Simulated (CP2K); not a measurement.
# Energy of InAs along an even scaling of the cell

System: InAs (P6₃mc, 4 atoms in the cell).
Method: Kohn-Sham DFT of a periodic cell, PBE, GTH-PBE with UZH-TZVP basis, no spin polarisation (CP2K 2026.2).

The 6 runs differ only in the geometry, by an even scaling of the cell at fixed fractional positions. The structure derives from a Materials Project entry.

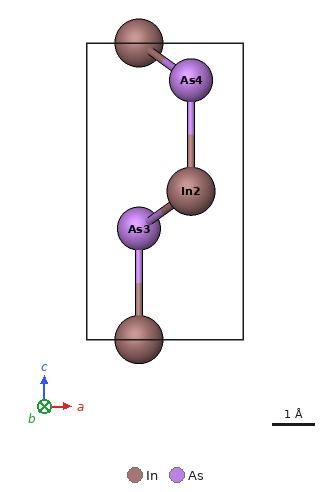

Figure 1. The structure of run 4 (ball-and-stick view of the cell of the calculation, along the b axis; atoms are numbered from 1 in the order of the input).

### Input of run 4
```
&GLOBAL
  PROJECT inas_eos
  RUN_TYPE ENERGY_FORCE
  PRINT_LEVEL LOW
&END GLOBAL
&FORCE_EVAL
  METHOD QS
  STRESS_TENSOR ANALYTICAL
  &DFT
    BASIS_SET_FILE_NAME BASIS_MOLOPT_UZH
    POTENTIAL_FILE_NAME POTENTIAL_UZH
    WFN_RESTART_FILE_NAME previous-RESTART.kp
    &MGRID
      CUTOFF 450
      REL_CUTOFF 60
      NGRIDS 4
    &END MGRID
    &QS
      METHOD GPW
      EPS_DEFAULT 1.0E-10
    &END QS
    &KPOINTS
      SCHEME MONKHORST-PACK 7 7 4
      GAMMA_CENTERED T
      SYMMETRY T
      SYMMETRY_BACKEND SPGLIB
    &END KPOINTS
    &SCF
      SCF_GUESS RESTART
      EPS_SCF 1.0E-6
      MAX_SCF 100
      ADDED_MOS 14
      CHOLESKY OFF
      EPS_EIGVAL 1.0E-7
      &DIAGONALIZATION ON
        ALGORITHM STANDARD
      &END DIAGONALIZATION
      &MIXING ON
        METHOD BROYDEN_MIXING
        ALPHA 0.4
        BETA 1.5
        NBUFFER 8
      &END MIXING
      &SMEAR ON
        METHOD FERMI_DIRAC
        ELECTRONIC_TEMPERATURE [K] 580.226
      &END SMEAR
    &END SCF
    &XC
      &XC_FUNCTIONAL
        &GGA_X_PBE
        &END GGA_X_PBE
        &GGA_C_PBE
        &END GGA_C_PBE
      &END XC_FUNCTIONAL
    &END XC
    &PRINT
      &KPOINTS ON
      &END KPOINTS
      &MULLIKEN ON
      &END MULLIKEN
      &MO ON
        ENERGIES T
        OCCUPATION_NUMBERS T
        &EACH
          QS_SCF 0
        &END EACH
        ADD_LAST NUMERIC
      &END MO
    &END PRINT
  &END DFT
  &SUBSYS
    &CELL
      ABC 4.3399528485 4.3399528485 7.1357325480
      ALPHA_BETA_GAMMA 90.0000000000 90.0000000000 120.0000000008
      PERIODIC XYZ
    &END CELL
    &COORD
      In  -0.0000000003 2.5056729455 0.0041968097
      In  2.1699764245 1.2528364725 3.5720630837
      As  -0.0000000003 2.5056729455 2.6752707620
      As  2.1699764245 1.2528364725 6.2431370360
    &END COORD
    &KIND In
      BASIS_SET TZVP-MOLOPT-PBE-GTH-q13
      POTENTIAL GTH-PBE-q13
    &END KIND
    &KIND As
      BASIS_SET TZVP-MOLOPT-PBE-GTH-q5
      POTENTIAL GTH-PBE-q5
    &END KIND
    &PRINT
      &ATOMIC_COORDINATES ON
      &END ATOMIC_COORDINATES
      &CELL ON
      &END CELL
      &SYMMETRY ON
      &END SYMMETRY
    &END PRINT
  &END SUBSYS
  &PRINT
    &FORCES ON
    &END FORCES
    &STRESS_TENSOR ON
    &END STRESS_TENSOR
  &END PRINT
&END FORCE_EVAL
```

Command:
```bash
OMP_NUM_THREADS=1 cp2k.psmp -i inas_eos.inp -o inas_eos.out
```

Lattice vectors (Å) and fractional positions of run 4:
```
   4.339953    0.000000    0.000000
  -2.169976    3.758509    0.000000
   0.000000    0.000000    7.135733
In  0.333333  0.666667  0.000588
In  0.666667  0.333333  0.500588
As  0.333333  0.666667  0.374912
As  0.666667  0.333333  0.874912
```

Run 3 has the same physical settings and fractional positions; its lattice vectors (Å) are:
```
   4.282463    0.000000    0.000000
  -2.141232    3.708722    0.000000
   0.000000    0.000000    7.041208
```

### Results, with one run withheld

| run | volume per atom (Å³) | free energy per atom, from the lowest run given (meV) | pressure (GPa) |
| --- | --- | --- | --- |
| 1 | 26.817 | 56.82 | 6.67 |
| 2 | 27.387 | 35.86 | 5.11 |
| 3 | 27.958 | ? | ? |
| 4 | 29.099 | 2.79 | 1.30 |
| 5 | 29.670 | 0.00 | 0.29 |
| 6 | 30.240 | 0.62 | −0.62 |

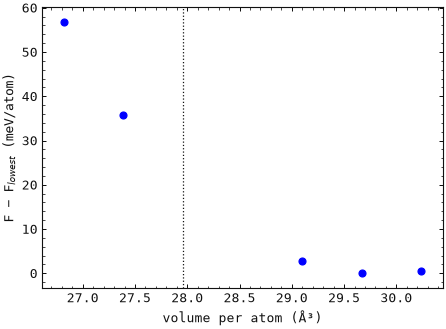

Figure 2. Free energy per atom of the runs given; the dotted line marks run 3.

What should run 3 give?

A cubic polynomial in V^(−2/3) (the Birch–Murnaghan form), fitted to the 5 runs given, misses them by under 0.01 meV per atom. With x = V^(−2/3) − 0.10695 Å⁻², it reads F = 8.4545 + 5745.4 x + 9.7119e+05 x² + 4.0599e+06 x³ (meV per atom). At run 3 it gives 20.22 meV per atom, and the run itself gives 20.22. The slope of the fit gives a pressure −dF/dV of 3.69 GPa there, and the run prints 3.70 GPa. The fit has its minimum at 29.844 Å³ per atom, where V d²F/dV² gives 48.2 GPa. Cell shape and fractional positions are held, so this is the stiffness under even scaling; the relaxed bulk modulus wasn't computed.

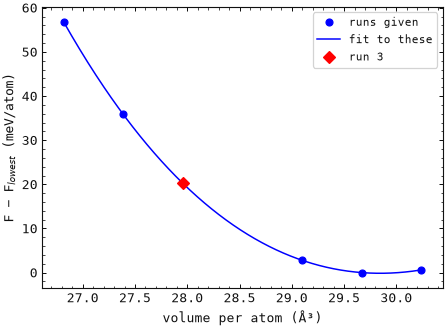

Figure 3. The fit and the withheld run.

### Some lines of the output (run 3)
```
[...]
 CELL| Volume [angstrom^3]:                                           111.831750
 CELL_REF| Volume [angstrom^3]:                                       111.831750
                        Smear method:                                FERMI_DIRAC
  Step     Update method      Time    Convergence         Total energy    Change
  Fermi energy:                                                 0.16246394870371
  Total energy:                                              -125.29539784691653
  Total energy (extrapolated to T->0):                       -125.29537628812291
 MO| E(Fermi):            0.162464 a.u.          4.420869 eV
 MO| Band gap:            0.176823 a.u.          4.811605 eV
```

Timing: 6 timed runs behind this (PBE single point; inputs of 4 atoms) took 46 to 51 s of wall time each (median 49 s), on one thread of Arm Neoverse V2. The hosts were shared, so the times are rough.
